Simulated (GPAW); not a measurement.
# YSb (Fm-3m) in GPAW: further runs

One crystal, YSb, is run at these levels: PBE, PBE+U; tasks: single point.

Everything below comes from runs of GPAW 26.7.0. Logs are shortened: lines on timing, memory, paths and dates and some standing lists are left out, and cuts for length are marked. The log counts tension as positive stress, the text compression.

## 1. The crystal as given

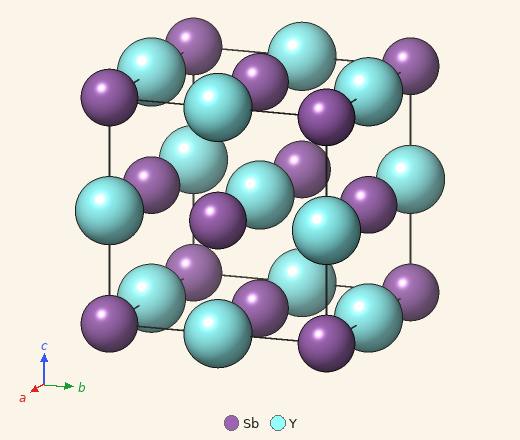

The structure, seen slightly off an axis (antimony purple, yttrium teal).

## 2. Single point, PBE

Input file run.py:

```python
from ase.io import read
from gpaw import PW
from gpaw.dft import DFT

atoms = read('POSCAR')

dft = DFT(atoms,
          mode=PW(600),
          xc='PBE',
          kpts={'size': (8, 8, 8), 'gamma': True},
          occupations={'name': 'fermi-dirac', 'width': 0.05},
          nbands=24,
          convergence={'density': 1e-05, 'energy': 1e-05},
          maxiter=150,
          txt='gpaw.txt')
print(f'Energy: {dft.calculate_energy():.6f} eV')
print('Forces (eV/A):')
print(dft.calculate_forces().round(4))
print('Stress (eV/A^3):', dft.calculate_stress().round(6))
dft.write_gpw_file('gs.gpw')
```

Input file POSCAR:

```
YSb
1.0
    0.0000000000      3.0950000000      3.0950000000
    3.0950000000      0.0000000000      3.0950000000
    3.0950000000      3.0950000000      0.0000000000
Sb Y
1 1
Direct
    0.0000000000      0.0000000000      0.0000000000
    0.5000000000      0.5000000000      0.5000000000
```

Potentials or basis: GPAW PAW data sets (gpaw-data 1.2.1), pw.

Command:

```sh
$ OMP_NUM_THREADS=1 python run.py
```

gpaw.txt:

```text
Diagonalizing LCAO Hamiltonian
Converting LCAO to pw mode

                Y

       Sb

Atoms  # Å, Bohr magnetons
|   | symbol |        x |        y |        z |    initial magnetic moments |
|---|--------|----------|----------|----------|-----------------------------|
| 0 |     Sb | 0.000000 | 0.000000 | 0.000000 | ( 0.0000,  0.0000,  0.0000) |
| 1 |      Y | 3.095000 | 3.095000 | 3.095000 | ( 0.0000,  0.0000,  0.0000) |

Unit cell  # Å
| periodic |        x |        y |        z |  lengths |    angles |
|----------|----------|----------|----------|----------|-----------|
|      yes | 0.000000 | 3.095000 | 3.095000 | 4.376991 | 60.000000 |
|      yes | 3.095000 | 0.000000 | 3.095000 | 4.376991 | 60.000000 |
|      yes | 3.095000 | 3.095000 | 0.000000 | 4.376991 | 60.000000 |

Number of symmetries: 48
Symmetry operations  # r_c * U_cc + t_c -> r_c
|    | kind |            matrix            |
|----|------|------------------------------|
|  0 |  σ   |  1, 0, 0,  1, 0,-1,  1,-1, 0 |
|  1 |  C2  |  1, 0, 0,  1,-1, 0,  1, 0,-1 |
|  2 |  E   |  1, 0, 0,  0, 1, 0,  0, 0, 1 |
|  3 |  σ   |  1, 0, 0,  0, 0, 1,  0, 1, 0 |
|  4 |  C4  |  1, 0,-1,  1, 0, 0,  1,-1, 0 |
|  5 |  S6  |  1, 0,-1,  1,-1, 0,  1, 0, 0 |
|  6 |  σ   |  1, 0,-1,  0, 1,-1,  0, 0,-1 |
|  7 |  C3  |  1, 0,-1,  0, 0,-1,  0, 1,-1 |
|  8 |  S6  |  1,-1, 0,  1, 0, 0,  1, 0,-1 |
|  9 |  C4  |  1,-1, 0,  1, 0,-1,  1, 0, 0 |
| 10 |  C3  |  1,-1, 0,  0,-1, 1,  0,-1, 0 |
| 11 |  σ   |  1,-1, 0,  0,-1, 0,  0,-1, 1 |
| 12 |  σ   |  0, 1, 0,  1, 0, 0,  0, 0, 1 |
| 13 |  C4  |  0, 1, 0,  0, 1,-1, -1, 1, 0 |
| 14 |  C3  |  0, 1, 0,  0, 0, 1,  1, 0, 0 |
| 15 |  S6  |  0, 1, 0, -1, 1, 0,  0, 1,-1 |
| 16 |  C2  |  0, 1,-1,  1, 0,-1,  0, 0,-1 |
| 17 |  σ   |  0, 1,-1,  0, 1, 0, -1, 1, 0 |
| 18 |  S4  |  0, 1,-1,  0, 0,-1,  1, 0,-1 |
| 19 |  C4  |  0, 1,-1, -1, 1, 0,  0, 1, 0 |
| 20 |  C3  |  0, 0, 1,  1, 0, 0,  0, 1, 0 |
| 21 |  σ   |  0, 0, 1,  0, 1, 0,  1, 0, 0 |
| 22 |  S6  |  0, 0, 1,  0,-1, 1, -1, 0, 1 |
| 23 |  C4  |  0, 0, 1, -1, 0, 1,  0,-1, 1 |
| 24 |  S4  |  0, 0,-1,  1, 0,-1,  0, 1,-1 |
| 25 |  C3  |  0, 0,-1,  0, 1,-1,  1, 0,-1 |
| 26 |  C2  |  0, 0,-1,  0,-1, 0, -1, 0, 0 |
| 27 |  S6  |  0, 0,-1, -1, 0, 0,  0,-1, 0 |
| 28 |  S4  |  0,-1, 1,  1,-1, 0,  0,-1, 0 |
| 29 |  C4  |  0,-1, 1,  0, 0, 1, -1, 0, 1 |
| 30 |  C2  |  0,-1, 1,  0,-1, 0,  1,-1, 0 |
| 31 |  σ   |  0,-1, 1, -1, 0, 1,  0, 0, 1 |
| 32 |  C3  |  0,-1, 0,  1,-1, 0,  0,-1, 1 |
| 33 |  S6  |  0,-1, 0,  0, 0,-1, -1, 0, 0 |
| 34 |  S4  |  0,-1, 0,  0,-1, 1,  1,-1, 0 |
| 35 |  C2  |  0,-1, 0, -1, 0, 0,  0, 0,-1 |
| 36 |  C2  | -1, 1, 0,  0, 1, 0,  0, 1,-1 |
| 37 |  S6  | -1, 1, 0,  0, 1,-1,  0, 1, 0 |
| 38 |  S4  | -1, 1, 0, -1, 0, 1, -1, 0, 0 |
| 39 |  C3  | -1, 1, 0, -1, 0, 0, -1, 0, 1 |
| 40 |  S6  | -1, 0, 1,  0, 0, 1,  0,-1, 1 |
| 41 |  C2  | -1, 0, 1,  0,-1, 1,  0, 0, 1 |
| 42 |  C3  | -1, 0, 1, -1, 1, 0, -1, 0, 0 |
| 43 |  S4  | -1, 0, 1, -1, 0, 0, -1, 1, 0 |
| 44 |  C2  | -1, 0, 0,  0, 0,-1,  0,-1, 0 |
| 45 |  i   | -1, 0, 0,  0,-1, 0,  0, 0,-1 |
| 46 |  σ   | -1, 0, 0, -1, 1, 0, -1, 0, 1 |
| 47 |  C2  | -1, 0, 0, -1, 0, 1, -1, 1, 0 |

BZ-sampling:
  Number of BZ points: 512
  Number of IBZ points: 29

  Monkhorst-Pack size: [8, 8, 8]
  Monkhorst-Pack shift: [0.0625, 0.0625, 0.0625]

K-points  # in reciprocal-cell coordinates
|     |                                coordinates |     weight |
|-----|--------------------------------------------|------------|
|   0 | (  0.00000000,   0.00000000,   0.00000000) | 0.00195312 |
|   1 | (  0.12500000,   0.12500000,   0.00000000) | 0.01171875 |
|   2 | (  0.12500000,   0.12500000,   0.12500000) | 0.01562500 |
|   3 | (  0.25000000,   0.12500000,   0.12500000) | 0.02343750 |
|   4 | (  0.25000000,   0.25000000,   0.00000000) | 0.01171875 |
|   5 | (  0.25000000,   0.25000000,   0.12500000) | 0.04687500 |
|   6 | (  0.25000000,   0.25000000,   0.25000000) | 0.01562500 |
|   7 | (  0.37500000,   0.25000000,  -0.37500000) | 0.04687500 |
|   8 | (  0.37500000,   0.25000000,   0.12500000) | 0.04687500 |
|   9 | (  0.37500000,   0.25000000,   0.25000000) | 0.04687500 |
| ... |                                            |            |
|  28 | (  0.50000000,   0.50000000,   0.50000000) | 0.00781250 |

Plane wave coefficients: 2006
Cutoff: 600.0 eV

Spin-components: 1 (collinear spins)
Bands:           24
Projectors:      12
Spin-degeneracy: 2
Datatype:        complex128

Density:
  Valence electrons: 26.0
  Components: 1
  Grid points: [25 25 25]
  Charge: 0.0  # |e|

Potential:
  Grid points: [25 25 25]

species:
  Sb:
    name:    Antimony
    Z:       51.0
    valence: 15
    core:    36
    charge:  0.0  # [|e|]
    compensation charges:
      type: gauss
      rc: 0.36  # [Å]
      lmax: 2
    cutoffs:
      filter: 2.23  # [Å]
      core: 2.23  # [Å]
    projectors
    | kind |    occ | energy [eV] | rcut [Å] |
    |------|--------|-------------|----------|
    |   5s |  2.000 |     -12.815 |    1.154 |
    |   5p |  3.000 |      -4.830 |    1.233 |
    |   4d | 10.000 |     -33.514 |    1.196 |
    |    s |        |      14.396 |    1.154 |
    |    p |        |      22.381 |    1.233 |
    |    d |        |      -6.303 |    1.196 |

    Using partial waves for Sb as LCAO basis

  Y:
    name:    Yttrium
    Z:       39.0
    valence: 11
    core:    28
    charge:  0.0  # [|e|]
    compensation charges:
      type: gauss
      rc: 0.40  # [Å]
      lmax: 2
    cutoffs:
      filter: 2.39  # [Å]
      core: 1.70  # [Å]
    projectors
    | kind |    occ | energy [eV] | rcut [Å] |
    |------|--------|-------------|----------|
    |   4s |  2.000 |     -47.973 |    1.328 |
    |   5s |  2.000 |      -4.101 |    1.328 |
    |   4p |  6.000 |     -27.921 |    1.318 |
    |   5p |  0.000 |      -1.441 |    1.318 |
    |   4d |  1.000 |      -2.517 |    1.286 |
    |    d |        |      24.695 |    1.286 |

    Using partial waves for Y as LCAO basis

Reference energy: -268372.942181  # eV

eigensolver:
  PPCG
  Converge bands: occupied
  niter=2

density mixing:
  MSR1-Mixer
  Pratt-step length: 0.05
  Maximum mixing coefficient: 0.75
  Old densities: 10
  SVD Regularization: 0.005
  Good broyden scale: 1.0
  Trust region scale: 1.0
  Backstep threshold: 4.0
  History deletion threshold: 6.0
  Fourier metric: weight=20.0, sigma=0.015

occupation numbers:
  Fermi-Dirac:
    width: 0.0500  # eV

poisson solver:
  ecut: 4800.0  # eV

xc functional:
[... 9 lines left out ...]
|iter     | |      energy | eigst |  dens |
|---------|-|-------------|-------|-------|
|iter:   1| |  -11.630356 | +0.09 |       |
|iter:   2| |  -11.596811 | -2.33 | -1.33 |
|iter:   3| |  -11.483052 | -2.22 | -1.37 |
|iter:   4| |  -11.491110 | -3.38 | -1.92 |
|iter:   5| |  -11.493319 | -3.75 | -2.28 |
|iter:   6| |  -11.493371 | -5.00 | -3.05 |
|iter:   7| |  -11.493374c| -6.12 | -3.89 |
|iter:   8| |  -11.493374c| -7.76c| -4.68 |
|iter:   9| |  -11.493374c| -7.86c| -5.24c|
SCF steps: 9
Energy contributions relative to reference atoms: (reference = -268372.942181)

Energy contributions:
  Kinetic:           1.324317
  Coulomb:          -2.071531
  Zero:              0.022985
  External:          0.000000
  Xc:              -10.767894
  Entropy:          -0.002501
  Spinorbit:         0.000000
  ----------------------------
  Free energy:     -11.494625
  Extrapolated:    -11.493374

Forces  # eV/Ang
|       x |       y |       z |
|---------|---------|---------|
| 0.00000 | 0.00000 | 0.00000 |  # Sb   0
| 0.00000 | 0.00000 | 0.00000 |  # Y    1

Stress tensor  # eV/Ang^3
|         x |         y |         z |
|-----------|-----------|-----------|
| -0.001471 |  0.000000 | -0.000000 |
|  0.000000 | -0.001471 |  0.000000 |
| -0.000000 |  0.000000 | -0.001471 |

Writing to gs.gpw (mode='')

  __  _  _
 | _ |_)|_||  |
 |__||  | ||/\| - 26.7.0

Input parameters:
  mode=PW(ecut=600.0),
  convergence={'density': 1e-05, 'energy': 1e-05},
  kpts=MonkhorstPack(size=(8, 8, 8), gamma=True),
  maxiter=150,
  nbands=24,
  occupations=Occupations(name='fermi-dirac', width=0.05),
  xc=XC(name='PBE')
# Writing to gs.gpw (mode='')
```

It took 22 s on 1 thread of Arm Neoverse V1, shared host; peak memory 0.18 GiB.

Results:

| Item | Value |
| --- | --- |
| Free energy | -11.4946 eV |
| Pressure | 0.2 GPa |
| Band gap on the k mesh | none (metal or under the smearing width) |

Levels at points of the mesh, in eV from the Fermi level:
```tsv
k point	band 10	band 11	band 12	band 13	band 14	band 15	band 16	band 17
(0.00, 0.00, 0.00)	-9.81	0.73	0.73	0.73	1.12	1.12	1.12	1.71
(0.50, 0.50, 0.00)	-8.66	-2.88	-0.73	-0.73	-0.40	2.52	2.93	3.57
(0.50, 0.50, 0.50)	-8.37	-4.16	-1.76	-1.76	2.91	2.91	3.17	3.38
```

## 3. Single point, PBE+U

Input file run.py:

```python
from ase import Atoms
from ase.dft.bandgap import bandgap
from ase.io import write
from ase.units import GPa
from gpaw import GPAW, PW

atoms = Atoms(['Sb', 'Y'],
              cell=[[0.0, 3.095, 3.095],
                    [3.095, 0.0, 3.095],
                    [3.095, 3.095, 0.0]],
              scaled_positions=[[0.0, 0.0, 0.0],
                                [0.5, 0.5, 0.5]],
              pbc=True)

calc = GPAW(mode=PW(400),
            xc='PBE',
            kpts={'size': (6, 6, 6), 'gamma': True},
            occupations={'name': 'fermi-dirac', 'width': 0.01},
            setups={'Y': ':d,4.5'},
            nbands=24,
            convergence={'density': 1e-05, 'energy': 1e-05},
            maxiter=150,
            txt='gpaw.txt')
atoms.calc = calc
energy = atoms.get_potential_energy()
forces = atoms.get_forces()
stress = atoms.get_stress()
calc.write('gs.gpw')
write('result.traj', atoms)
print(f'Energy: {energy:.6f} eV')
print('Forces (eV/A):')
print(forces.round(4))
print('Stress (GPa):', (stress / GPa).round(3))
print('Fermi level:', round(calc.get_fermi_level(), 4), 'eV')
print(f'Gap: {bandgap(calc)[0]:.4f} eV, direct: {bandgap(calc, direct=True)[0]:.4f} eV')
```

Potentials or basis: GPAW PAW data sets (gpaw-data 1.2.1), pw.

Command:

```sh
$ OMP_NUM_THREADS=1 python run.py
```

It took 12 s on 1 thread of Arm Neoverse V1, shared host; peak memory 0.14 GiB.

These settings aren't checked as converged: the numbers below hold their error.

Results:

```yaml
Free_energy: -9.4616 eV
Pressure: 3.4 GPa
Band_gap_on_the_k_mesh: none (metal or under the smearing width)
```

Caveat: the cutoff is short for stress and forces, so pressures can be off by a GPa or more.

## 4. For comparison

An earlier run on the cell as given: functional PBE; potentials or basis GPAW PAW data sets (gpaw-data 1.2.1); cutoff 600 eV; basis pw; k mesh 8 × 8 × 8; occupations fermi-dirac, width 0.05 eV; no spin polarisation.

- Pressure: 0.2 GPa
- Band gap on the k mesh: none (metal or under the smearing width)
